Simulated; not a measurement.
CoSi32 (cell with a defect)

Input file:

```
crystal:
  lattice:
    - [-5.4338342044, -5.4338342044, 5.4338342044]
    - [5.4338342044, -5.4338342044, -5.4338342044]
    - [5.4338342044, 5.4338342044, 5.4338342044]
  atoms:
    - { symbol: Si, position: [0.25, 0.75, 0.75] }
    - { symbol: Si, position: [0.0, 0.75, 0.0] }
    - { symbol: Si, position: [0.5, 0.5, 0.75] }
    - { symbol: Si, position: [0.25, 0.5, 0.0] }
    - { symbol: Si, position: [0.0, 0.5, 0.25] }
    - { symbol: Si, position: [0.75, 0.75, 0.25] }
    - { symbol: Si, position: [0.5, 0.75, 0.5] }
    - { symbol: Si, position: [0.0, 0.0, 0.75] }
    - { symbol: Si, position: [0.75, 0.25, 0.75] }
    - { symbol: Si, position: [0.5, 0.25, 0.0] }
    - { symbol: Si, position: [0.25, 0.25, 0.25] }
    - { symbol: Si, position: [0.0, 0.25, 0.5] }
    - { symbol: Si, position: [0.75, 0.5, 0.5] }
    - { symbol: Si, position: [0.75, 0.0, 0.0] }
    - { symbol: Si, position: [0.5, 0.0, 0.25] }
    - { symbol: Si, position: [0.25, 0.0, 0.5] }
    - { symbol: Si, position: [0.25, 0.75, 0.5] }
    - { symbol: Si, position: [0.0, 0.75, 0.75] }
    - { symbol: Si, position: [0.5, 0.5, 0.5] }
    - { symbol: Si, position: [0.25, 0.5, 0.75] }
    - { symbol: Si, position: [0.0, 0.5, 0.0] }
    - { symbol: Si, position: [0.75, 0.75, 0.0] }
    - { symbol: Si, position: [0.5, 0.75, 0.25] }
    - { symbol: Si, position: [0.0, 0.0, 0.5] }
    - { symbol: Si, position: [0.75, 0.25, 0.5] }
    - { symbol: Si, position: [0.5, 0.25, 0.75] }
    - { symbol: Si, position: [0.25, 0.25, 0.0] }
    - { symbol: Si, position: [0.0, 0.25, 0.25] }
    - { symbol: Si, position: [0.75, 0.5, 0.25] }
    - { symbol: Si, position: [0.75, 0.0, 0.75] }
    - { symbol: Si, position: [0.5, 0.0, 0.0] }
    - { symbol: Si, position: [0.25, 0.0, 0.25] }
    - { symbol: Co, position: [0.0036714962, 0.0158743384, 0.0126860394], spin: 3.0 }
basis:
  ecutwfc: 420
  xc_grid: 2
kpoints:
  mp_grid: { grid: [2, 2, 2], shift: [0.5, 0.5, 0.5] }
hamiltonian:
  xc: pbesol
scf:
  occupations: { method: gaussian, width: 0.02 }
output:
  forces: true
  stress: false
  eigenvalues: true
  populations: true
  write_density: true
  write_potential: true
  elf: true
  volumetric_format: npy
magnetization:
  spin_polarized: true
relax:
  adjacent_minimum: "off"
  f_tol: 0.02
  max_steps: 60
```

Run with:

```sh
dft run input.yaml --threads 8 --pin off --max-ram 20480MiB --backend cpu --events-out ev --progress --plain --runs-dir out
```

The fields are those of the relaxed geometry.

Spin-polarised.

Theory: DFT PBEsol, scalar-relativistic, plane waves, PAW.

Core electrons are frozen (PAW), and the valence fields are smoothed inside the atomic spheres.

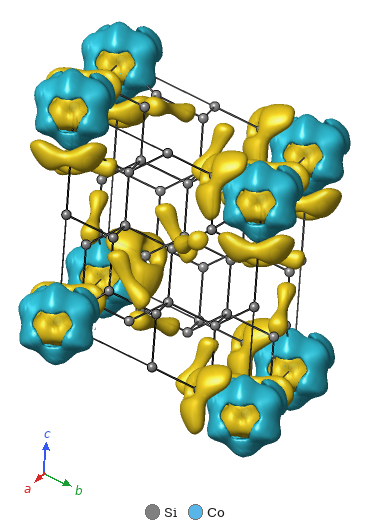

Figure 1. Isosurfaces of the magnetisation density (up minus down) at +0.003 (yellow) and −0.003 e/Å³ (cyan), seen slightly off an axis. Sticks mark near contacts.

**Where is the spin, and how is it ordered?**

The largest spin moments sit on Co: +0.9 μB in one cell of 33 atoms: a single local moment. The cell of the calculation (33 atoms) carries 1.0 μB of net spin moment.

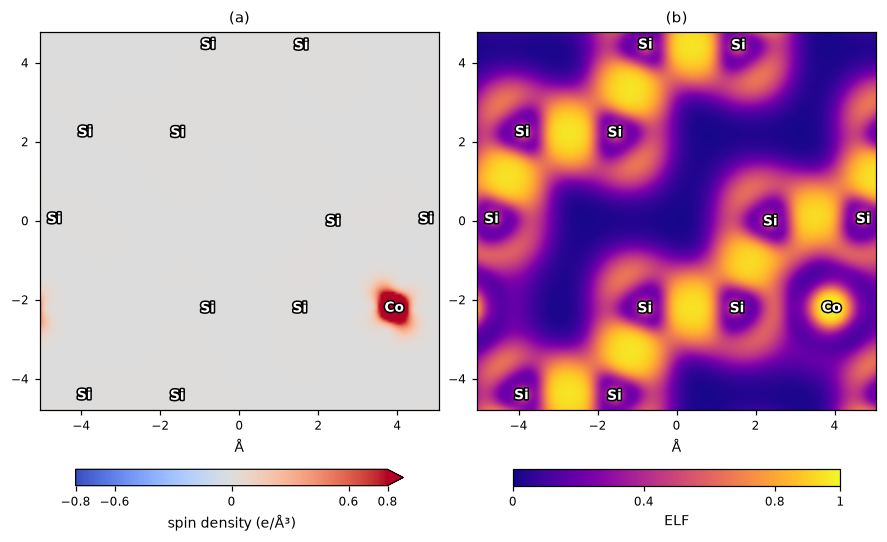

Figure 2. (a) magnetisation density (up minus down); (b) electron localisation function on the (011̄) plane of the calculation cell.

**Describe what can be read from this map.**

- The plane passes through Si and Co nuclei.
- Si–Si (2.33 Å): the ELF peaks at about 0.95 between the atoms.
- Co–Si (2.39 Å): the ELF peaks at about 0.60 in the valence shell of Si, 0.9 Å from its nucleus, and is about 0.40 at the midpoint.
- Co–Si (2.68 Å): the ELF peaks at about 0.65 in the valence shell of Si, 0.9 Å from its nucleus, and is about 0.40 at the midpoint.
- The features right at Co lie inside the PAW spheres, where the map follows smoothed inner orbitals and isn't to be read closely.

The PBEsol relaxation behind this (33 atoms in its input) needed 63 s on 8 threads of Intel Xeon Platinum 8259CL (Skylake/Cascade Lake), with a peak memory of 2.8 GiB. The host was shared, and the program was a development build.
